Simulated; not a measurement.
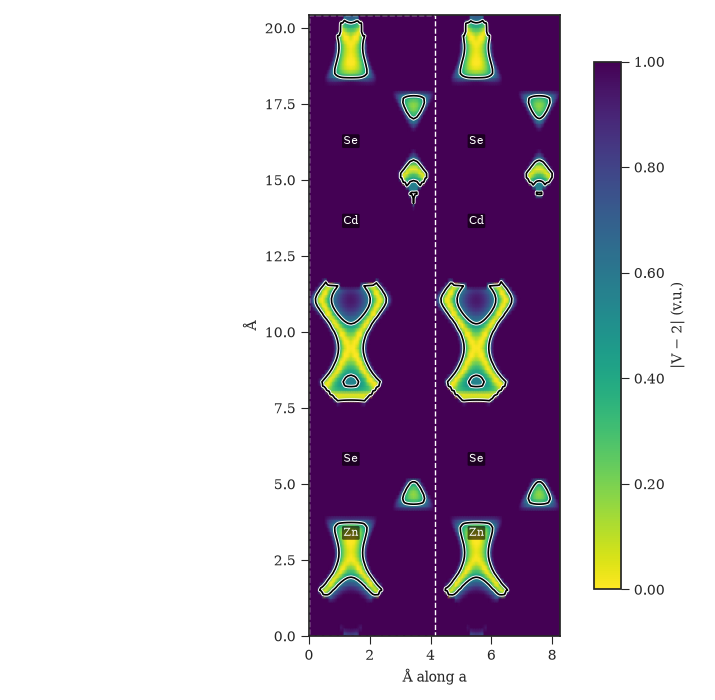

Bond-valence mismatch |V − 2| for Zn2+ in ZnCdSe₂ (R3m) on the section y = 0.667 (parallel to a and c; the dashed line is one cell); the black line is the 0.5 v.u. contour, and values above the scale's top are cut off.

At each point the valence sum V of a Zn2+ ion is computed from the anions within 5 Å (s = exp((R0 − d)/b), R0 fitted to published crystal structures with b = 0.37 Å; R0: Zn2+–Se 2.221 Å). Points too close to the other cations are excluded (2.1 Å from Cd). The other Zn2+ ions are ignored. This is an empirical screen for pathways, not an energy calculation.

Origin of the cell: the geometry relaxed with DFT, PBEsol, all-electron LAPW, scalar-relativistic.

```cif
data_structure
_symmetry_space_group_name_H-M 'R3m:H'
_symmetry_Int_Tables_number 160
_cell_length_a 4.1313
_cell_length_b 4.1313
_cell_length_c 20.4262
_cell_angle_alpha 90.000
_cell_angle_beta 90.000
_cell_angle_gamma 120.000
_cell_volume 301.92
loop_
_atom_site_label
_atom_site_type_symbol
_atom_site_symmetry_multiplicity
_atom_site_Wyckoff_symbol
_atom_site_fract_x
_atom_site_fract_y
_atom_site_fract_z
_atom_site_occupancy
Zn1 Zn 3 a 0.33333 0.66667 0.16607 1
Cd1 Cd 3 a 0.00000 0.00000 0.00186 1
Se1 Se 3 a 0.00000 0.00000 0.13025 1
Se2 Se 3 a 0.33333 0.66667 0.28517 1
```

> In the whole crystal, how are the regions below 0.5 v.u. connected (counting the regions that come within 0.6 Å of a Zn site)?

The regions form a three-dimensional network.

> At which mismatch do paths open?

Already below about 0.06 v.u. the regions form a two-dimensional network in layers parallel to (001). From a mismatch of about 0.45 v.u. the regions form a three-dimensional network. These are grid estimates, good to about 0.1 v.u.

> What is the valence sum at the Zn sites themselves?

2.01 v.u., against the formal 2.

Time and hardware: the run behind this (4 atoms in its input) took 15 min of wall time on one thread of Intel Xeon at 2.5 GHz (Skylake/Cascade Lake), with a peak memory of 0.73 GiB. Command: `dft run input.yaml --threads 1 --pin off --max-ram 3072MiB --backend cpu --events-out ev --progress --plain --runs-dir out`. The host was shared with other jobs. The program was a development build.
